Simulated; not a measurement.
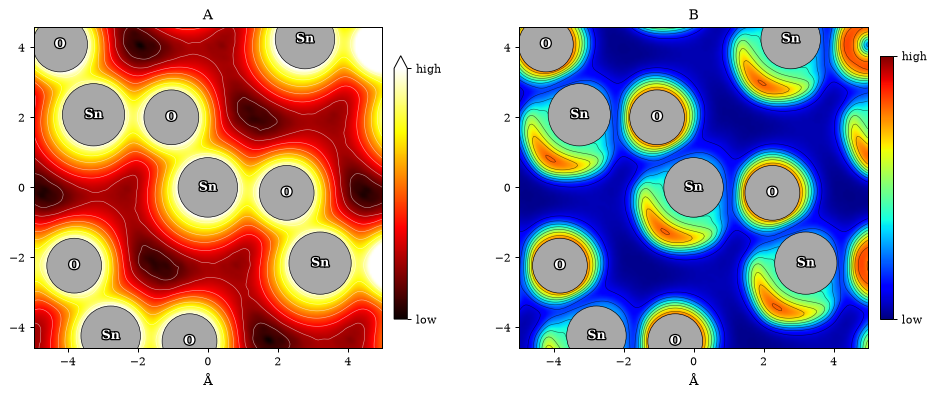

Sn₁₅O₁₆ (cell charge −2, with a compensating background) (cell with a defect): 2 fields on the (001) plane of the calculation cell, with unlabelled colour scales. Grey discs cover the atomic cores.

The program warned that a starting moment wasn't kept; spin-polarised, but the moments vanished.

Level of theory: DFT PBE, scalar-relativistic, plane waves, PAW.

**Which field does each panel show? The fields are: electron localisation function and valence pseudo-density.**

Panel A: valence pseudo-density. Panel B: electron localisation function. From the grid: Sn–O (2.22 Å): the density is about 0.47 e/Å³ at the midpoint; the ELF peaks at about 0.85 in the valence shell of O, 0.6 Å from its nucleus, and is about 0.20 at the midpoint (no shared electron pair shows on this line). Sn–O (2.26 Å): ρ at the midpoint is about 0.44 e/Å³; the ELF peaks at about 0.85 in the valence shell of O, 0.6 Å from its nucleus, and is about 0.20 at the midpoint (no shared electron pair shows on this line).

The PBE relaxation behind this (31 atoms in its input) took 4.4 min of wall time on 4 threads of Intel Xeon at 2.5 GHz (Skylake/Cascade Lake), with a peak memory of 2.8 GiB. The host was shared with other jobs. The program was a development build.
